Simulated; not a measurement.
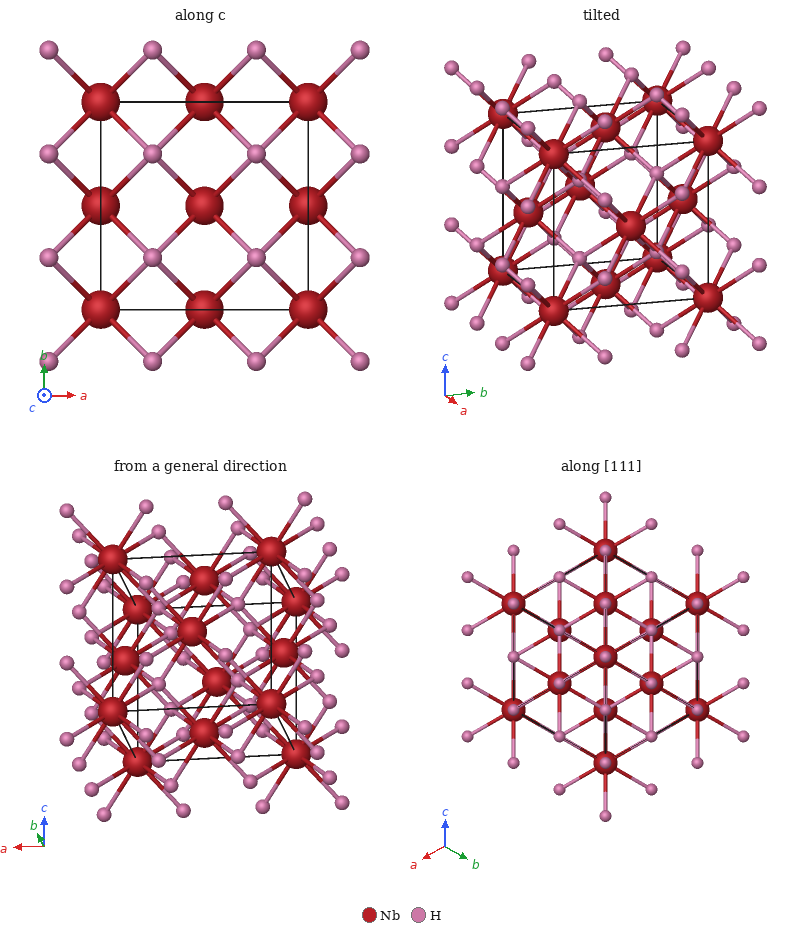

The image is a ball-and-stick drawing of a crystal, viewed along the c axis, slightly off an axis, from a general direction and along [111]. The edges of the conventional unit cell are marked. Some atoms of the next cells are drawn as well.

The composition is NbH$_{2}$.

Which known structure type is this?

Answer. Fluorite (CaF₂ type).

How many neighbours does Nb have, and of what kind?

Answer. Eight H in a cubic arrangement. Some metal-metal contacts may not be counted.

What does the coordination shell of H look like?

Answer. Four Nb in a tetrahedral arrangement.

How do the bonded atoms link up through the crystal?

Answer. The bonds build a three-dimensional framework.

Provenance: a structure listed in the Materials Project, with elements exchanged, so it need not be a known form of the compound. It is drawn as it came out of a relaxation with DFT PBE, scalar-relativistic, plane waves, PAW.

Cost: the PBE cell relaxation behind this (3 atoms in its input) took 11 s of wall time on one thread (processor not recorded). The program was a development build.
